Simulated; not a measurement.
# Fermi surface of VCr in space group Cmmm

```
V Cr
1.0
     1.45141   -2.10038    0.00000
     1.45141    2.10038    0.00000
     0.00000    0.00000    4.00199
V Cr
1 1
Direct
  0.50000 0.50000 0.50000
  0.00000 0.00000 0.00000
```

These are results of DFT PBEsol, scalar-relativistic, plane waves, PAW; levels and slopes on a dense k mesh at the converged density, not measurements. No spin polarisation. The levels come from a k mesh of 22×22×14 points. Cell and positions as given, without relaxation (residual pressure −5 GPa). The cell comes from a database of computed structures, not from a measurement.

## 1. The sheets

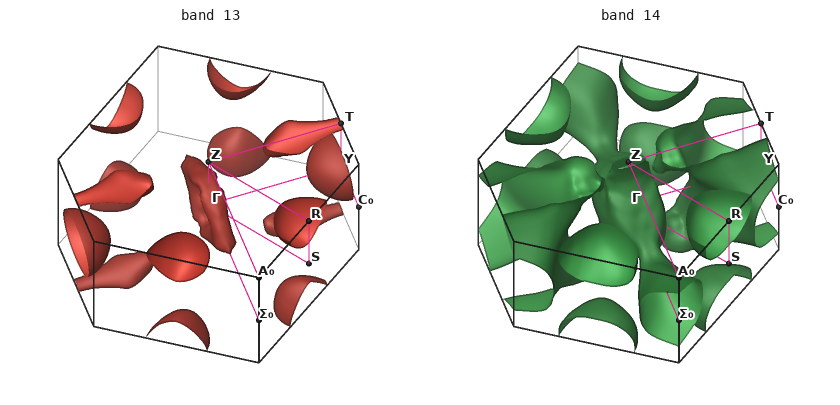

Fermi surface of this crystal. Each panel holds one band. The brighter face of a sheet looks towards empty states.

Question: What does each sheet look like, and where are the electron and hole pockets?

Answer: Two bands cross the Fermi level; this is a three-dimensional metal.

Band 13: two hole pockets centred at R (each 2.0 % of the zone), one hole pocket centred at Y (1.9 % of the zone), one hole pocket in a ring or shell around Γ (0.94 % of the zone) and one hole pocket centred at T (0.85 % of the zone).
Band 14: two hole pockets centred at R (each 4.2 % of the zone) and an open sheet between a filled part that runs through the repeated zones in all directions and an empty one that does so in two.
A pocket cut by a face of the zone is counted once with the part on the opposite face.
The shape of the surface of band 14 changes its kind within 0.04 eV of this level, so small parts may appear, vanish, join or separate.

Question: How large are the density of states and the plasma frequency?

Answer: The density of states at the Fermi level is 1.9 states/eV per primitive cell. The intraband plasma frequencies along the cartesian axes x, y and z of the cell as given are 6.8, 7.0 and 6.5 eV.

## 2. Weight on the atoms

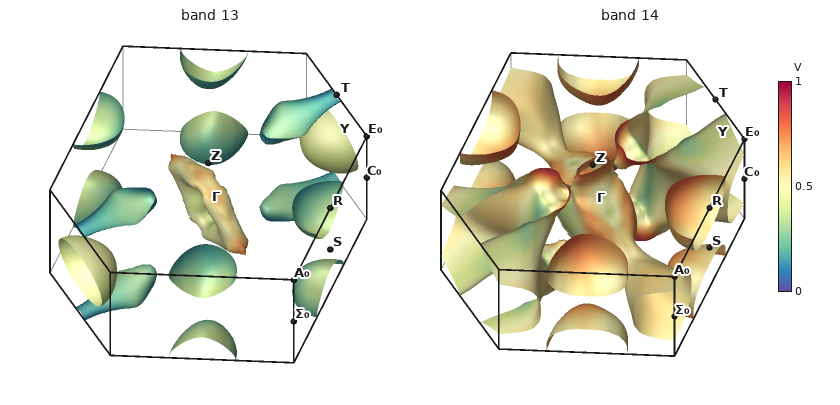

Fermi surface of this crystal, coloured by the weight of the states on V (Voronoi cells).

Question: How much V character do the sheets have, and what else?

Answer: Band 13: Cr (61 %) and V (39 %). Band 14: V (60 %) and Cr (40 %).

## 3. Cuts and bands

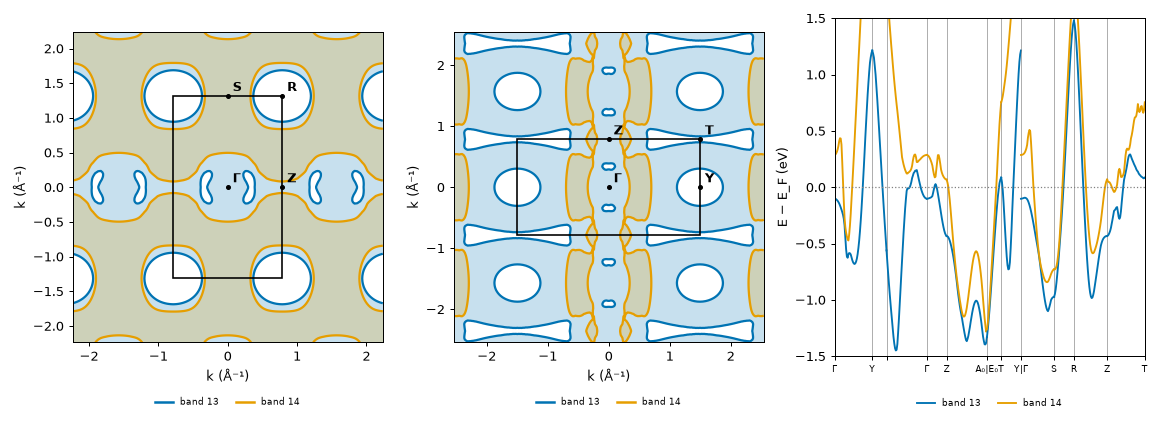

This crystal: cuts through the Fermi surface in the plane through Γ, Z and S and the plane through Γ, Y and T, filled states shaded, and the bands that cross the Fermi level.

Question: Give each band's level at the labelled points, in eV from the Fermi level.

Answer:
```csv
band,Γ,Y,T,Z,S,R
band 13,−0.10,+1.21,+0.09,−0.43,−0.97,+1.48
band 14,+0.29,above,+0.75,+0.07,−0.73,above
```

Negative values are filled states; "above" and "below" lie outside the plotted window.

## 4. Quantum oscillations

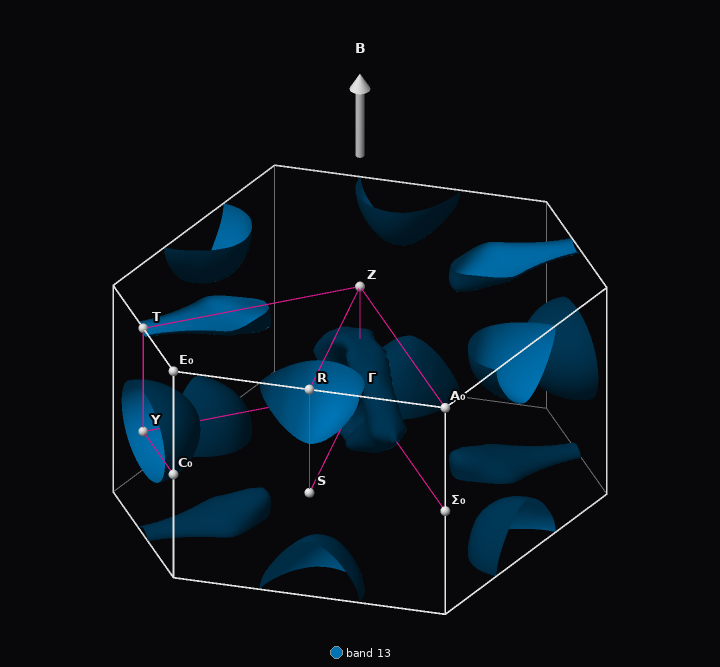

A band of this crystal with a closed pocket at the Fermi level (other bands may have more); the arrow B points along [001]. One band is drawn. The brighter face of a sheet looks towards empty states. Conventional cell: a = 2.90 Å, b = 4.20 Å, c = 4.00 Å, α = 90.00°, β = 90.00°, γ = 90.00°.

Question: Estimate the largest cross-section normal to [001], and the quantum-oscillation frequency for a field along [001], of the pocket of band 13 at Y and the pocket of band 13 at T.

Answer: The hole pocket of band 13 at Y: about 0.45 Å⁻², so F = ħA/2πe ≈ 4.7 kT; it holds 0.037 holes per cell. The hole pocket of band 13 at T: about 0.47 Å⁻², so F = ħA/2πe ≈ 4.9 kT; it holds 0.017 holes per cell.

A magnetic state wasn't tried and may lie lower. The mesh is coarse (steps of 0.12 Å⁻¹). Necks and pockets thinner than about two mesh steps aren't resolved, so separate pockets may in truth be joined.

The run (self-consistency and the dense mesh) took 31 s on 1 thread of Arm Neoverse V1, with other jobs on the host, peak memory 0.51 GiB.
